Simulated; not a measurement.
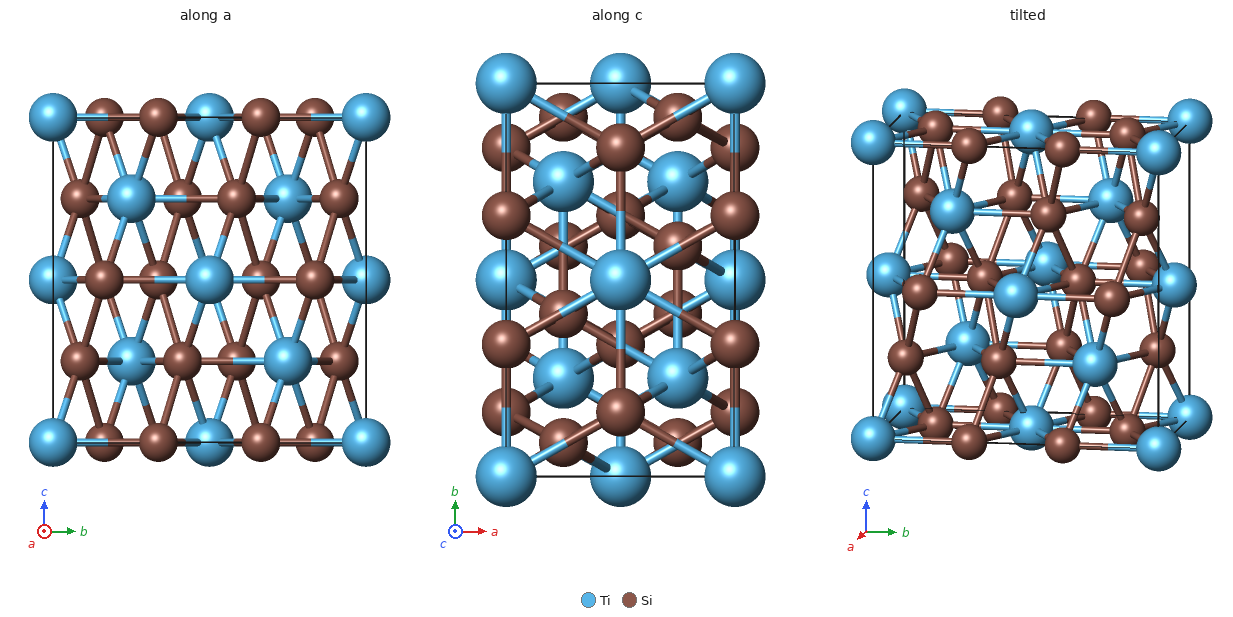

The figure gives a ball-and-stick picture of the atoms, viewed along the a axis, along the c axis and slightly off an axis. Lines trace the edges of the conventional unit cell.

Cell: a = 4.762 Å, b = 8.182 Å, c = 8.497 Å, α = 90.00°, β = 90.00°, γ = 90.00°.

The bonds drawn are Si–Si up to 2.58 Å, Si–Ti up to 3.19 Å (cut-off distances).

### What composition does the cell have?

TiSi₂. The cell holds 8 Ti, 16 Si, counting shared atoms by their share.

### State the lattice type.

Face-centred orthorhombic.

The model was built from a structure as deposited in the Crystallography Open Database. It is drawn as it came out of a relaxation with DFT PBEsol, scalar-relativistic, plane waves, PAW.

Time and hardware: the PBEsol cell relaxation behind this (6 atoms in its input) took 3.2 min on 2 threads of Intel Xeon 6975P-C (Granite Rapids), with a peak memory of 1.2 GiB. The host was shared, and the program was a development build.
